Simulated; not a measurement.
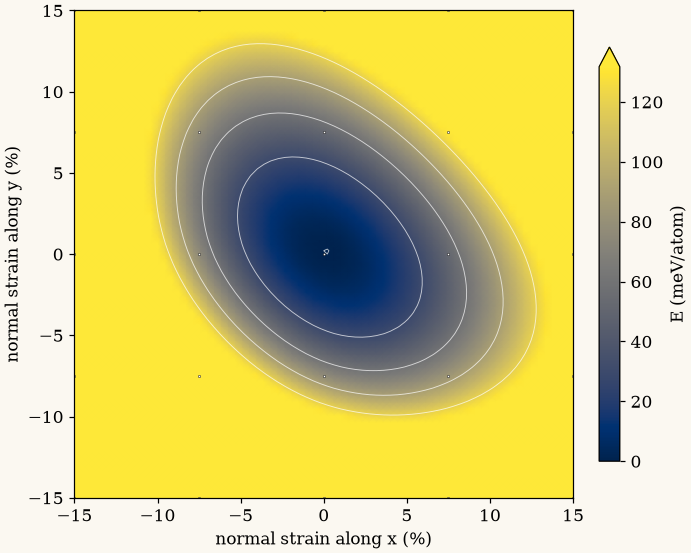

ZnInGaO₄ (R3m, No. 160; 7 atoms in the cell). The energy is mapped over two homogeneous strains. Coordinates scanned: (1) normal strain along x; (2) normal strain along y. Nothing is relaxed (fractional coordinates fixed). Grid: 5 × 5 points. Energies are in meV/atom, from the lowest grid point. The band gap closes in part of the range. The calculation used DFT PBEsol, scalar-relativistic, plane waves, PAW. Settings: cutoff 520 eV, k-mesh 9×9×9, gaussian smearing 0.05 eV, no spin polarisation.

Drawn: a smooth colour map with a few white contour lines, dots at the grid points, one colour for all values above the top of the scale. Between grid points the surface is interpolated.

Where is the minimum, and how stiff is the crystal against these two strains (in GPa)?

Answer. The interpolated minimum is at 0.0 % and 0.0 %. Divided by the cell volume of 81.7 Å³, the second derivatives of the energy there are about 300 GPa along the first strain and 300 GPa along the second, with a cross term of about 112 GPa (clamped ions). Round the minimum the valley is somewhat tilted: raising normal strain along x shifts the best value of normal strain along y downwards (coupling k₁₂/√(k₁₁k₂₂) about 0.4).

PAW datasets: the set soft_1.

Run time: the run behind this (7 atoms in its input) took 37 min of wall time on 2 threads of Arm Neoverse N1. The command was `dft run input.yaml --threads 2 --pin off --max-ram 4096MiB --backend cpu --events-out ev --progress --plain --runs-dir out`. The host was shared with other jobs. The program was a development build.
